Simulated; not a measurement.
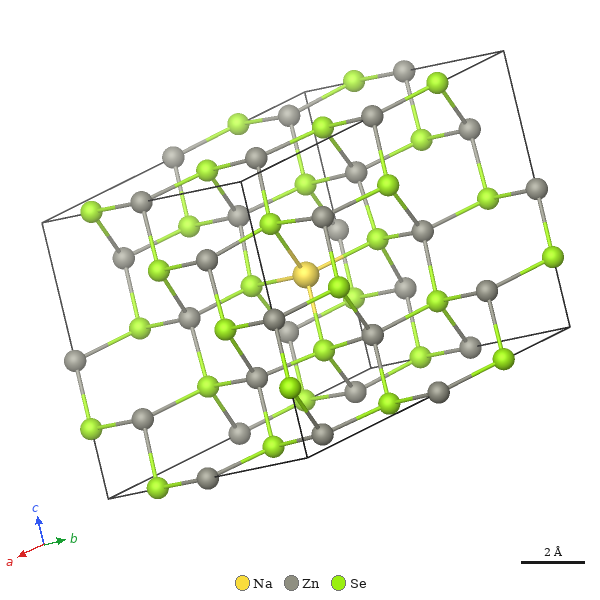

Structure drawing (ball-and-stick), viewed from a general direction. The supercell is outlined; an atom on or near a face, edge or corner is repeated at each equivalent position. The host is ZnSe, in a cell of 32 sites, and the cell is neutral.

What defect is present?

Answer. Sodium on a zinc site (a substitutional impurity). It is bonded to four Se in a tetrahedral arrangement at about 2.7 Å.

Electronic-structure method: DFT PBE, scalar-relativistic, plane waves, PAW. Parameters: plane-wave cutoff 420 eV, 2×2×2 k-points, Gaussian smearing of 0.02 eV, collinear spins.

Is there a net spin in the supercell?

Answer. Yes, a net moment of 1.0 μB per cell in this solution.

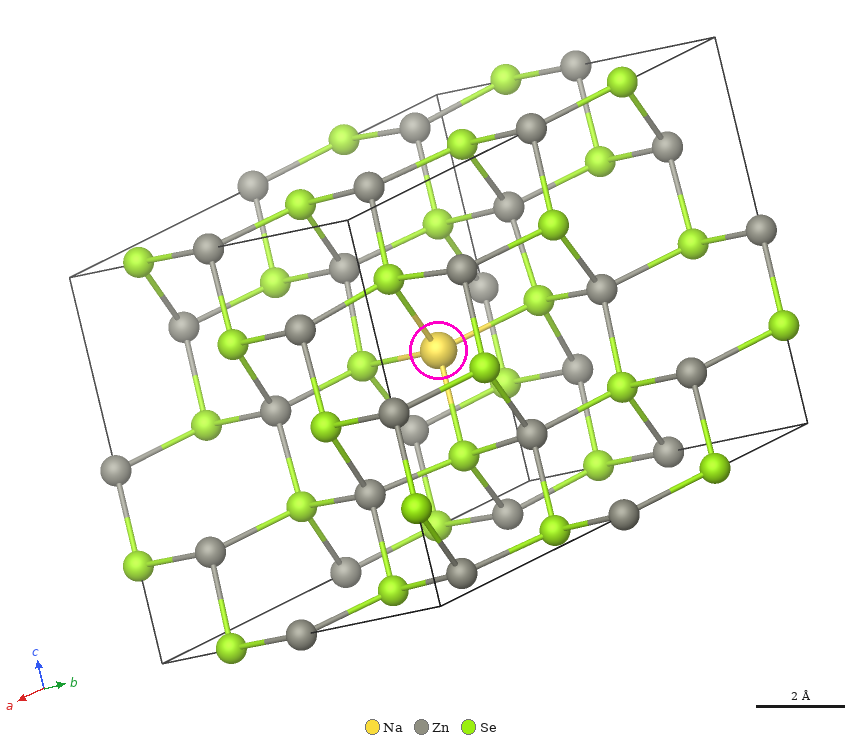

The same cell with a ring at the defect's site.

The atoms were relaxed in the host's cell with DFT PBE, scalar-relativistic, plane waves, PAW.

Time and hardware: the PBE relaxation behind this (32 atoms in its input) took 2.4 min (wall time) on 8 threads of Arm Neoverse V1, with a peak memory of 4 GiB. The machine was shared, and the program was a development build.
